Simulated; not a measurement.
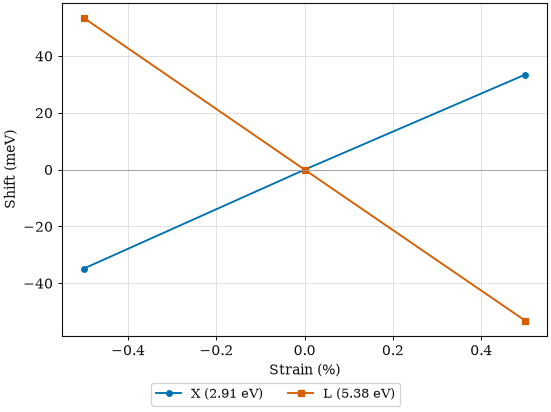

Shifts of the lowest conduction level at the points named, against the centre of the valence top at Γ (unstrained energies in the legend). The lowest empty level at Γ is degenerate or close to the next one, and isn't followed.

System: zincblende BeS, space group F-43m, 2 atoms in the primitive cell, in a cell relaxed beforehand; cubic a = 4.838 Å. Here all lengths are changed by ±0.5 %, and the atoms are carried along without relaxing. PBEsol, all-electron LAPW, no spin polarisation, no spin-orbit coupling, 8×8×8 k mesh, fixed occupations.

Q: How fast does each conduction level move?

A: For each 1 % of strain: +68 meV at X and −107 meV at L. Over dlnV = 3 % that gives deformation potentials of +2.3 eV at X and −3.6 eV at L, against the valence top.

LDA, GGA and most meta-GGA functionals understate gaps.

Run times: 3 timed runs behind this (inputs of 2 atoms) took 5.2 s of wall time each, on one thread of Arm Neoverse V1. The hosts were shared, and the program was a development build.
